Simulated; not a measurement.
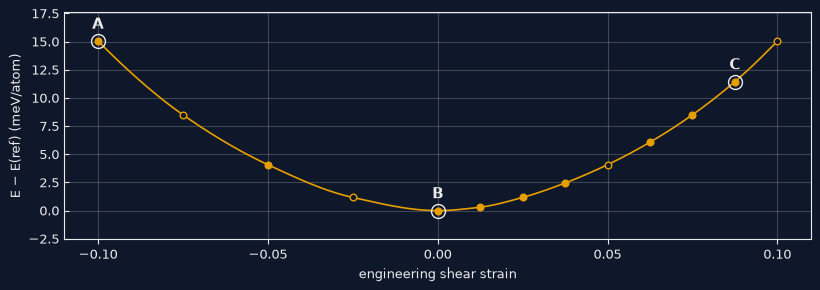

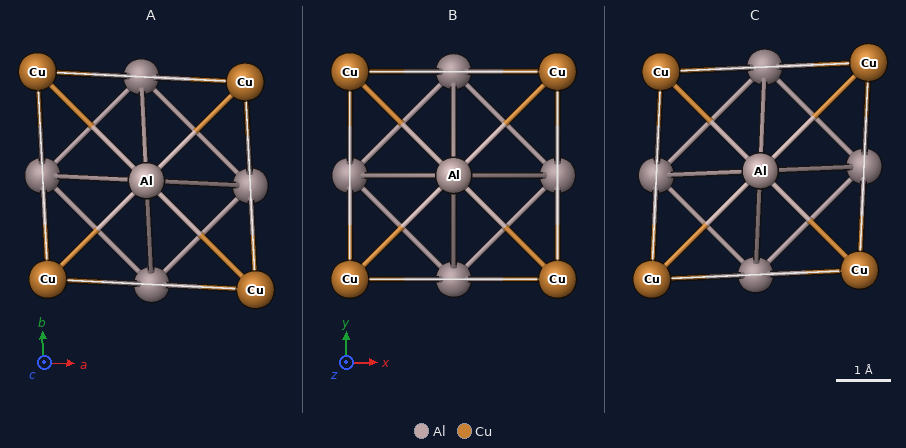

Crystalline Al3Cu (Pm-3m): the cell is strained in shear in the xy plane, with the atoms kept at their fractional coordinates. x, y and z are the Cartesian axes of the input. The lettered frames are marked on the plot. Hollow markers are points alike by symmetry, not computed again. The picture is a ball-and-stick view of the cell of the calculation, seen along the c axis.

All numbers below come from an electronic-structure code, DFT PBEsol, scalar-relativistic, plane waves, PAW. Set-up: plane-wave cutoff 420 eV; k-point mesh 12 × 12 × 12; occupations gaussian; smearing width 0.15 eV; no spin polarisation. Energies (free energies at the smearing named) are counted from the relaxed crystal.

> Describe the profile.

Of the computed points the lowest is at the strain 0.00, 0.0 meV/atom. The end points stand at 15.0 meV/atom (−0.10) and 15.0 meV/atom (0.10). The curvature at zero strain, (1/V) d²E/dε², is about 41 GPa; it is C₆₆ with clamped ions. The distortion takes the space group from Pm-3m to Cmmm. At the strain −0.10 the cell of the drawing goes a 3.892 → 3.897 Å, b 3.892 → 3.897 Å, γ 90.0° → 95.7°.

The computed points:

```
engineering shear strain  E − E(ref) (meV/atom)
                 −0.1000                   15.0
                 −0.0750                    8.5
                 −0.0500                    4.1
                 −0.0250                    1.2
                  0.0000                    0.0
                  0.0125                    0.3
                  0.0250                    1.2
                  0.0375                    2.5
                  0.0500                    4.1
                  0.0625                    6.1
                  0.0750                    8.5
                  0.0875                   11.4
                  0.1000                   15.0
```

Points that are alike by symmetry were computed once.

Cost: 9 of the runs behind this (PBEsol single point; inputs of 4 atoms) took 2.3 to 7.6 s of wall time each (median 5.8 s), on one thread of AMD EPYC 9R45 (Zen 5). Launch command: `dft run input.yaml --threads 1 --pin off --max-ram 2560MiB --backend cpu --events-out ev --progress --plain --runs-dir out`. The hosts were shared, and the program was a development build.
